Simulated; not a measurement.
**Run report: Ga$_{8}$AuN$_{8}$, single-point calculation (part 2 of 3)**

Ga$_{8}$AuN$_{8}$ (slab, 17 atoms in the cell); DFT PBE+D3(BJ), scalar-relativistic, plane waves, PAW, PAW set soft_1, spin-polarised; cutoff 420 eV, 6×6×1 k-mesh, Gaussian smearing of 0.05 eV, collinear spins. The structure derives from a Materials Project entry.

Geometry of the input (Å; fractional positions):
```
6.3894  0.0000  0.0000
-3.1947  5.5334  0.0000
0.0000  0.0000  20.7382
N  0.0000  0.0000  0.1929
N  -0.0000  0.5000  0.1929
N  0.5000  0.0000  0.1929
N  0.5000  0.5000  0.1929
Ga 0.1667  0.3333  0.2243
Ga 0.1667  0.8333  0.2243
Ga 0.6667  0.3333  0.2243
Ga 0.6667  0.8333  0.2243
N  0.1667  0.3333  0.3587
N  0.1667  0.8333  0.3587
N  0.6667  0.3333  0.3587
N  0.6667  0.8333  0.3587
Ga 0.3333  0.1667  0.3553
Ga 0.3333  0.6667  0.3553
Ga 0.8333  0.1667  0.3553
Ga 0.8333  0.6667  0.3553
Au 0.3333  0.6667  0.4792
```

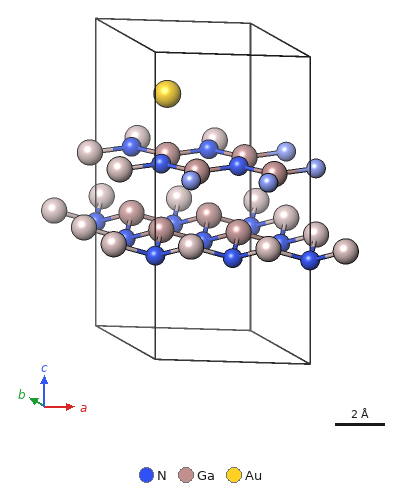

**Figure 1.** The input geometry (ball-and-stick view of the cell of the calculation, with the vacuum cut short, seen slightly off an axis; neighbours outside the cell are drawn fainter). An atom can appear more than once, as a periodic image.

### The program's output, continued
```
SCF iter   1: F=—  HF=-46505.208794 eV  |F-HF|=—  |Δ(HF+E_count)|=         —  Δρ=4.55e-2 (↑4.55e-2 ↓4.38e-2)  dr2=9.17e1  dr2_m=4.65e-1  M=0.057 μB ∫|m|=0.234 μB  β_m=0.30  ethr=3.10e-3  p=-0.000 e·Å  D=-5.70e-6 V/Å  ΔV_dip=0.00 eV  dr2_dipole=9.68e0  V_vac-E_F(+/−)=6.72/6.72 eV  ⟨swp⟩=6.9  Hψ=5768  notcnv=0  defer=21
efield: sawtooth ramp at fractional position 0.8161 (placed from the atoms, in the widest stretch of the axis that holds none; the zero of the levels goes with the place), width 0.0400; the density the first Hamiltonian is built on has a dipole p = -0.000 e·Å; the dipole correction subtracts the counter field D = -5.70e-6 V/Å, which shifts the + side's vacuum level by +0.00 eV against the − side's; the planar-averaged density in the ramp window peaks in size at 1.0e-5 e/Å³
preconditioner: auto → Resta (q_TF=auto, 2.123 Å⁻¹)  ε∞=2.5  [insulator: Δε(μ)=0.119 eV  Ē_g=14.156 eV  σ=0.050 eV  W_gap=0.66  n_scr=110 (ndim 8)  ℏωp=17.1 eV  f_vac=0.618  D(μ)=1.78/eV (n_scr^D=4)  ε∞_Penn≈2.5  vacuum switching on, ρ_ref=1.5e-2 e/Å³]
spin=Collinear: Resta preconditioning applied to the charge; magnetization (m = ρ↑ − ρ↓) channel mixes plain (no charge-response kernel on spin).
SCF iter   2: F=—  HF=-46489.967127 eV  |F-HF|=—  |Δ(HF+E_count)|=    1.52e1  Δρ=1.98e-2 (↑1.71e-2 ↓1.98e-2)  dr2=2.36e1  dr2_m=2.94e-1  M=-0.003 μB ∫|m|=0.067 μB  β_m=0.30  ethr=3.10e-3  p=1.282 e·Å  D=3.16e-1 V/Å  ΔV_dip=-6.56 eV  dr2_dipole=8.71e0  V_vac-E_F(+/−)=2.49/9.05 eV  ⟨swp⟩=4.0  Hψ=3102  notcnv=0  defer=146  κ⁻¹=1.0e0(r=1)
SCF iter   3: F=—  HF=-46486.837488 eV  |F-HF|=—  |Δ(HF+E_count)|=    3.13e0  Δρ=1.31e-2 (↑1.31e-2 ↓1.31e-2)  dr2=6.38e0  dr2_m=1.27e-1  M=0.327 μB ∫|m|=0.329 μB  β_m=0.30  ethr=3.10e-3  p=0.422 e·Å  D=1.04e-1 V/Å  ΔV_dip=-2.16 eV  dr2_dipole=9.70e-1  V_vac-E_F(+/−)=5.68/7.84 eV  ⟨swp⟩=3.0  Hψ=2097  notcnv=0  defer=156  κ⁻¹=6.4e-2(r=2)
SCF iter   4: F=—  HF=-46486.236703 eV  |F-HF|=—  |Δ(HF+E_count)|=   6.01e-1  Δρ=9.09e-3 (↑8.60e-3 ↓9.09e-3)  dr2=2.69e0  dr2_m=7.09e-2  M=0.284 μB ∫|m|=0.289 μB  β_m=0.30  ethr=3.10e-3  p=0.574 e·Å  D=1.42e-1 V/Å  ΔV_dip=-2.94 eV  dr2_dipole=8.92e-1  V_vac-E_F(+/−)=5.32/8.26 eV  ⟨swp⟩=2.5  Hψ=1799  notcnv=0  defer=130  κ⁻¹=2.1e-3(r=3)
SCF iter   5: F=—  HF=-46486.703352 eV  |F-HF|=—  |Δ(HF+E_count)|=   4.67e-1  Δρ=6.24e-3 (↑6.24e-3 ↓4.97e-3)  dr2=4.99e0  dr2_m=3.47e-2  M=0.275 μB ∫|m|=0.282 μB  β_m=0.30  ethr=1.65e-3  p=0.139 e·Å  D=3.42e-2 V/Å  ΔV_dip=-0.71 eV  dr2_dipole=1.94e0  V_vac-E_F(+/−)=5.79/6.50 eV  ⟨swp⟩=2.4  Hψ=1825  notcnv=0  defer=166  κ⁻¹=1.1e-3(r=4)
SCF iter   6: F=—  HF=-46486.305597 eV  |F-HF|=—  |Δ(HF+E_count)|=   3.98e-1  Δρ=4.28e-3 (↑4.28e-3 ↓3.87e-3)  dr2=2.31e0  dr2_m=1.79e-2  M=0.369 μB ∫|m|=0.375 μB  β_m=0.30  ethr=1.65e-3  p=0.277 e·Å  D=6.84e-2 V/Å  ΔV_dip=-1.42 eV  dr2_dipole=8.61e-1  V_vac-E_F(+/−)=5.62/7.04 eV  ⟨swp⟩=1.7  Hψ=1574  notcnv=0  defer=162  κ⁻¹=1.8e-4(r=5)
SCF iter   7: F=—  HF=-46486.119522 eV  |F-HF|=—  |Δ(HF+E_count)|=   1.86e-1  Δρ=1.80e-3 (↑1.80e-3 ↓1.61e-3)  dr2=2.34e-1  dr2_m=1.10e-2  M=0.484 μB ∫|m|=0.494 μB  β_m=0.30  ethr=1.42e-3  p=0.400 e·Å  D=9.88e-2 V/Å  ΔV_dip=-2.05 eV  dr2_dipole=9.96e-2  V_vac-E_F(+/−)=5.35/7.39 eV  ⟨swp⟩=2.7  Hψ=1391  notcnv=0  defer=155  κ⁻¹=2.0e-5(r=6)
SCF iter   8: F=—  HF=-46486.108035 eV  |F-HF|=—  |Δ(HF+E_count)|=   1.15e-2  Δρ=1.15e-3 (↑1.15e-3 ↓1.06e-3)  dr2=1.44e-2  dr2_m=7.29e-3  M=0.576 μB ∫|m|=0.591 μB  β_m=1.00  ethr=1.44e-4  p=0.369 e·Å  D=9.10e-2 V/Å  ΔV_dip=-1.89 eV  dr2_dipole=6.15e-3  V_vac-E_F(+/−)=5.40/7.28 eV  ⟨swp⟩=2.5  Hψ=1892  notcnv=0  defer=138  κ⁻¹=2.8e-6(r=7)
SCF iter   9: F=—  HF=-46486.130123 eV  |F-HF|=—  |Δ(HF+E_count)|=   2.21e-2  Δρ=1.40e-3 (↑9.35e-4 ↓1.40e-3)  dr2=2.49e-1  dr2_m=3.16e-3  M=0.788 μB ∫|m|=0.824 μB  β_m=1.00  ethr=8.85e-6  p=0.339 e·Å  D=8.37e-2 V/Å  ΔV_dip=-1.73 eV  dr2_dipole=1.02e-1  V_vac-E_F(+/−)=5.47/7.20 eV  ⟨swp⟩=2.4  Hψ=1725  notcnv=0  defer=138  κ⁻¹=1.1e-6(r=8)
SCF iter  10: F=—  HF=-46486.122785 eV  |F-HF|=—  |Δ(HF+E_count)|=   7.34e-3  Δρ=3.06e-4 (↑3.06e-4 ↓2.05e-4)  dr2=2.48e-3  dr2_m=3.57e-4  M=0.733 μB ∫|m|=0.799 μB  β_m=0.30  ethr=8.85e-6  p=0.369 e·Å  D=9.12e-2 V/Å  ΔV_dip=-1.89 eV  dr2_dipole=9.11e-4  V_vac-E_F(+/−)=5.32/7.21 eV  ⟨swp⟩=2.5  Hψ=1728  notcnv=0  defer=138  κ⁻¹=2.0e-6(r=8)
SCF iter  11: F=—  HF=-46486.123306 eV  |F-HF|=—  |Δ(HF+E_count)|=   5.20e-4  Δρ=2.20e-4 (↑2.06e-4 ↓2.20e-4)  dr2=1.06e-4  dr2_m=2.85e-4  M=0.718 μB ∫|m|=0.786 μB  β_m=0.30  ethr=1.52e-6  p=0.371 e·Å  D=9.15e-2 V/Å  ΔV_dip=-1.90 eV  dr2_dipole=2.99e-5  V_vac-E_F(+/−)=5.31/7.21 eV  ⟨swp⟩=1.2  Hψ=1631  notcnv=0  defer=139  κ⁻¹=2.2e-6(r=8)
SCF iter  12: F=—  HF=-46486.123789 eV  |F-HF|=—  |Δ(HF+E_count)|=   4.83e-4  Δρ=2.76e-4 (↑1.49e-4 ↓2.76e-4)  dr2=3.27e-3  dr2_m=2.32e-4  M=0.703 μB ∫|m|=0.774 μB  β_m=0.30  ethr=6.50e-8  p=0.372 e·Å  D=9.18e-2 V/Å  ΔV_dip=-1.90 eV  dr2_dipole=1.38e-3  V_vac-E_F(+/−)=5.31/7.21 eV  ⟨swp⟩=2.1  Hψ=2266  notcnv=0  defer=139  κ⁻¹=2.4e-7(r=8)
SCF iter  13: F=—  HF=-46486.124029 eV  |F-HF|=—  |Δ(HF+E_count)|=   2.40e-4  Δρ=1.89e-4 (↑1.89e-4 ↓1.03e-4)  dr2=4.00e-3  dr2_m=5.32e-5  M=0.744 μB ∫|m|=0.812 μB  β_m=1.20  ethr=6.50e-8  p=0.366 e·Å  D=9.02e-2 V/Å  ΔV_dip=-1.87 eV  dr2_dipole=1.65e-3  V_vac-E_F(+/−)=5.33/7.20 eV  ⟨swp⟩=2.1  Hψ=1833  notcnv=0  defer=139
Mixer restart at iter 13: flushing history
spin-set hold released at iteration 13 (site moments contracting): the magnetisation degrees of freedom join the quasi-Newton model from the next iteration; the mixer history was flushed
SCF iter  14: F=—  HF=-46486.127001 eV  |F-HF|=—  |Δ(HF+E_count)|=   2.97e-3  Δρ=7.58e-4 (↑5.76e-4 ↓7.58e-4)  dr2=8.50e-2  dr2_m=6.33e-4  M=0.632 μB ∫|m|=0.714 μB  β_m=1.20  ethr=6.50e-8  p=0.382 e·Å  D=9.42e-2 V/Å  ΔV_dip=-1.95 eV  dr2_dipole=3.52e-2  V_vac-E_F(+/−)=5.28/7.24 eV  ⟨swp⟩=3.0  Hψ=2624  notcnv=0  defer=139  κ⁻¹=1.0e0(r=1)
density mixer auto → broyden: no gap read (density of states about μ 0.51 of a free-electron gas's, 110 screened modes)
SCF iter  15: F=—  HF=-46486.124020 eV  |F-HF|=—  |Δ(HF+E_count)|=   2.98e-3  Δρ=7.52e-5 (↑2.55e-5 ↓7.52e-5)  dr2=3.37e-4  dr2_m=1.17e-5  M=0.724 μB ∫|m|=0.797 μB  β_m=1.20  ethr=6.50e-8  p=0.369 e·Å  D=9.10e-2 V/Å  ΔV_dip=-1.89 eV  dr2_dipole=1.46e-4  V_vac-E_F(+/−)=5.32/7.21 eV  ⟨swp⟩=3.1  Hψ=2509  notcnv=0  defer=139  κ⁻¹=1.6e-4(r=2)
SCF iter  16: F=—  HF=-46486.124044 eV  |F-HF|=—  |Δ(HF+E_count)|=   2.31e-5  Δρ=3.29e-5 (↑3.19e-5 ↓3.29e-5)  dr2=2.15e-6  dr2_m=6.40e-6  M=0.735 μB ∫|m|=0.809 μB  β_m=1.20  ethr=6.50e-8  p=0.368 e·Å  D=9.07e-2 V/Å  ΔV_dip=-1.88 eV  dr2_dipole=2.18e-7  V_vac-E_F(+/−)=5.33/7.21 eV  ⟨swp⟩=1.3  Hψ=1265  notcnv=0  defer=139  κ⁻¹=1.0e-5(r=3)
SCF iter  17: F=—  HF=-46486.124108 eV  |F-HF|=—  |Δ(HF+E_count)|=   6.39e-5  Δρ=2.14e-5 (↑2.14e-5 ↓1.13e-5)  dr2=1.48e-5  dr2_m=1.43e-6  M=0.745 μB ∫|m|=0.824 μB  β_m=1.20  ethr=1.32e-9  p=0.367 e·Å  D=9.07e-2 V/Å  ΔV_dip=-1.88 eV  dr2_dipole=5.62e-6  V_vac-E_F(+/−)=5.33/7.21 eV  ⟨swp⟩=3.0  Hψ=2929  notcnv=0  defer=139  κ⁻¹=2.2e-6(r=4)
SCF iter  18: F=—  HF=-46486.124128 eV  |F-HF|=—  |Δ(HF+E_count)|=   2.06e-5  Δρ=5.14e-6 (↑5.14e-6 ↓4.87e-6)  dr2=5.48e-8  dr2_m=1.58e-7  M=0.751 μB ∫|m|=0.832 μB  β_m=1.20  ethr=6.13e-11  p=0.368 e·Å  D=9.07e-2 V/Å  ΔV_dip=-1.88 eV  dr2_dipole=2.63e-9  V_vac-E_F(+/−)=5.33/7.21 eV  ⟨swp⟩=23.2  Hψ=14393  notcnv=0  κ⁻¹=7.6e-7(r=5)
SCF iter  19: F=—  HF=-46486.124134 eV  |F-HF|=—  |Δ(HF+E_count)|=   5.58e-6  Δρ=2.76e-6 (↑2.55e-6 ↓2.76e-6)  dr2=5.96e-8  dr2_m=4.15e-8  M=0.754 μB ∫|m|=0.835 μB  β_m=1.20  ethr=3.36e-11  p=0.368 e·Å  D=9.07e-2 V/Å  ΔV_dip=-1.88 eV  dr2_dipole=2.17e-8  V_vac-E_F(+/−)=5.33/7.21 eV  ⟨swp⟩=11.3  Hψ=10424  notcnv=0  κ⁻¹=6.7e-8(r=6)
SCF iter  20: F=—  HF=-46486.124136 eV  |F-HF|=—  |Δ(HF+E_count)|=   2.73e-6  Δρ=2.15e-6 (↑2.15e-6 ↓2.00e-6)  dr2=1.33e-8  dr2_m=2.27e-8  M=0.755 μB ∫|m|=0.837 μB  β_m=1.20  ethr=3.36e-11  p=0.368 e·Å  D=9.07e-2 V/Å  ΔV_dip=-1.88 eV  dr2_dipole=3.16e-10  V_vac-E_F(+/−)=5.33/7.21 eV  ⟨swp⟩=11.7  Hψ=9845  notcnv=0  κ⁻¹=9.4e-9(r=7)
SCF iter  21: F=—  HF=-46486.124138 eV  |F-HF|=—  |Δ(HF+E_count)|=   1.84e-6  Δρ=1.43e-6 (↑1.42e-6 ↓1.43e-6)  dr2=9.00e-9  dr2_m=9.53e-9  M=0.757 μB ∫|m|=0.839 μB  β_m=1.20  ethr=8.14e-12  p=0.368 e·Å  D=9.07e-2 V/Å  ΔV_dip=-1.88 eV  dr2_dipole=6.85e-11  V_vac-E_F(+/−)=5.33/7.21 eV  ⟨swp⟩=11.2  Hψ=9625  notcnv=0  κ⁻¹=4.4e-9(r=8)
SCF iter  22: F=—  HF=-46486.124139 eV  |F-HF|=—  |Δ(HF+E_count)|=   7.80e-7  Δρ=3.46e-7 (↑2.71e-7 ↓3.46e-7)  dr2=8.51e-9  dr2_m=1.87e-10  M=0.758 μB ∫|m|=0.841 μB  β_m=1.20  ethr=5.52e-12  p=0.368 e·Å  D=9.07e-2 V/Å  ΔV_dip=-1.88 eV  dr2_dipole=2.63e-9  V_vac-E_F(+/−)=5.33/7.21 eV  ⟨swp⟩=10.4  Hψ=9919  notcnv=0  κ⁻¹=3.4e-9(r=8)
SCF iter  23: F=-46486.124139 eV  HF=-46486.124139 eV  |F-HF|=9.10e-9  |Δ(HF+E_count)|=   5.83e-9  Δρ=1.79e-7 (↑1.79e-7 ↓1.53e-7)  dr2=1.13e-10  dr2_m=1.54e-10  M=0.758 μB ∫|m|=0.841 μB  ethr=5.22e-12  p=0.368 e·Å  D=9.07e-2 V/Å  ΔV_dip=-1.88 eV  dr2_dipole=2.33e-13  V_vac-E_F(+/−)=5.33/7.21 eV  ⟨swp⟩=8.9  Hψ=8410  notcnv=0
SCF 1 converged in 23 iterations: F = -46486.124139 eV  dr2 = 1.13e-10
  greatest PAW one-centre occupation: 1.000 electrons in one spin orbital (limit 2), on the Au atom at site 16 (counted from 0), in its partial waves of l = 0
WARN: The output density's exchange-correlation potential varies sharply where the density is thin. Do not read a vacuum level from v_tot or v_xc, or from such a field of the output density. On a cell that repeats whose density bears no net charge and no dipole along the vacuum's axis use v_es (v_loc + v_h of the components); under efield.dipole_correction with no amplitude use v_es + v_field, which holds any external_charges[].barrier, or the levels of the report's work_function block, which leave it out; under a non-zero efield.amplitude the vacuum is tilted and has no level; on a cell that repeats and bears such a dipole with no correction it is tilted too, and efield.dipole_correction with no amplitude gives each side of its ramp a level where efield: is served; in a cell that repeats whose density bears a net charge (total_charge, or a fill off its count) it is curved and has none; of a slab under crystal.periodic whose density bears no net charge use v_es, which has a level on each side, short of where the two are joined; of another it falls or rises all the way out and has none; of a slab beside external_charges read slab_vacuum_level instead, which it has where they leave it neutral. The grid or the basis barely resolves most such structure, and the values can differ between equally converged runs; as a rule a tighter scf.convergence.dr2_threshold does not remove it. Where the density itself ripples (under the LDA too) a higher basis.ecutwfc lessens it. The files hold the spikes' plane waves up to the density's cutoff. Files: v_tot_of_output_density and the like, and their columns of v_z.tsv (output.write_potential); v_xc_of_output_density and the like, and their columns of v_comp_z.tsv (output.write_potential_components). Measured: with its Gaussian average of σ = 0.25 Å subtracted twice, the exchange-correlation potential is over 0.1 eV at 3471 of the grid points where the equally averaged density (valence and model cores) is under 1e-3 e/Å³, and 1.17 eV at the most among them, at an averaged density of 4.4e-4 e/Å³. The input density's (outcome.potential() and, of a run that writes arrays, v_tot and v_xc) is over 0.1 eV, so measured, at 3466 points of its own thin density, 1.17 eV at the most. See output.write_potential in the manual, Limitations
this state was not tested for a lower state beside it, because the mixer in use, unlike msr1, does not test its closes by its own steps (another_mixer; see scf.mixing.algorithm and scf.lower_state_search)
SCF converged after 23 iterations
Magnetization: 0.7578 μB (81.8789 up, 81.1211 down)
Absolute magnetization: 0.8383 μB (∫|ρ↑−ρ↓|, with the PAW one-centre terms)
Spin contamination: 0.0166 ħ² per cell (⟨S²⟩ above its minimum at these occupations)
Per-site moments (μB) at R_I (Å): [(0.021490645013010637, 0.8069990530866377), (0.025402510585133643, 0.8069990530866377), (0.02540251058513364, 0.8069990530866377), (0.02540251058513364, 0.8069990530866377), (0.0006476955136574462, 0.8069990530866377), (0.0006476955136573704, 0.8069990530866377), (0.00039984726349966826, 0.8069990530866377), (0.0006476955136572608, 0.8069990530866377), (0.03830612189323742, 0.7613911750440377), (0.038306121893237316, 0.7613911750440376), (-0.000992052888343055, 0.7613911750440381), (0.03830612189323738, 0.7613911750440382), (0.000308711863289395, 0.761391175044038), (0.0011094828682189398, 0.7613911750440379), (0.00030871186328945536, 0.7613911750440377), (0.00030871186328938993, 0.7613911750440376), (0.13789215202582328, 1.0600576403549433)]
Free energy (F): -46486.124139 eV
Harris-Foulkes:  -46486.124139 eV  (|F-HF|=9.10e-9)
Internal energy: -46486.116066 eV  (E = F + TS)
E sigma→0 (E₀):  -46486.120103 eV
Entropy (-TS):   -0.008073 eV (-0.475 meV/atom)
Fermi energy:    -1.419929 eV
Dipole field:    D = 0.090720 V/Å  (p = 0.367595 e·Å, saw-weighted, corrected)
Work function:   Φ+ = 5.3269 eV   Φ− = 7.2083 eV
Levels:          The Fermi level and band energies are counted from a zero that moves with the ramp; work functions are not
--- Per-component energies (eV) ---
  E_band       = -2290.946188
  E_kinetic    = 2477.054420
  E_local      = -125865.826107  (includes V_loc(G=0)·N_el)
  E_nonlocal   = -346.460863
  E_hartree    = 63289.800211
  E_xc         = -1182.903044
  E_vxc        = -1292.469619  (∫ρ·V_xc dr)
  E_paw        = -26708.094410  (= ΣΔE_a)
  E_vpaw       = -3851.350579  (= ΣTr[D̂ρ^β])
  E_aug_tail   = 0.006970  (compensation charges beyond the density's cutoff)
  E_efield     = 0.016674  (sawtooth field / dipole correction)
  E_vefield    = 8.498240  (∫n·V_field dr)
  E_ewald      = 41852.927570
  E_disp       = -2.637487  (pairwise vdW)
  E_smearing   = -0.008073  (= −TS)
  E_closure    = 0.000000  (closes the sum)
  Σ components = -46486.124139   (vs F -46486.124139, Δ=0.00e0)
--- Forces (eV/Å), atoms counted from 1 ---
  atom   1  N      0.00000000    -0.00000000     2.52706549
  atom   2  N     -0.00817291    -0.00471863     2.60607085
  atom   3  N      0.00000000     0.00943726     2.60607085
  atom   4  N      0.00817291    -0.00471863     2.60607085
  atom   5  Ga    -0.00000000    -0.06290501    -2.48969544
  atom   6  Ga    -0.05447734     0.03145251    -2.48969544
  atom   7  Ga    -0.00000000     0.00000000    -2.55429172
  atom   8  Ga     0.05447734     0.03145251    -2.48969544
  atom   9  N     -0.00000000    -0.49399970    -0.82606005
  atom  10  N     -0.42781629     0.24699985    -0.82606005
  atom  11  N     -0.00000000    -0.00000000    -0.40716166
  atom  12  N      0.42781629     0.24699985    -0.82606005
  atom  13  Ga    -0.03373562    -0.01947727     0.34157962
  atom  14  Ga     0.00000000    -0.00000000     1.24862924
  atom  15  Ga     0.03373562    -0.01947727     0.34157962
  atom  16  Ga     0.00000000     0.03895453     0.34157962
  atom  17  Au     0.00000000    -0.00000000     0.29007624
  max |Σ_I F_I| component: 2.52e-6 eV/Å
--- Band table (eV; the first three rows and the last of 14) ---
```

Cost: the PBE+D3(BJ) single point behind this (17 atoms in its input) took 2.3 min (wall time) on 4 threads of Arm Neoverse N1, with a peak memory of 2.1 GiB. Launch command: `dft run input.yaml --threads 4 --pin off --max-ram 12288MiB --backend cpu --events-out ev --progress --plain --runs-dir out`. The host was shared, and the program was a development build.
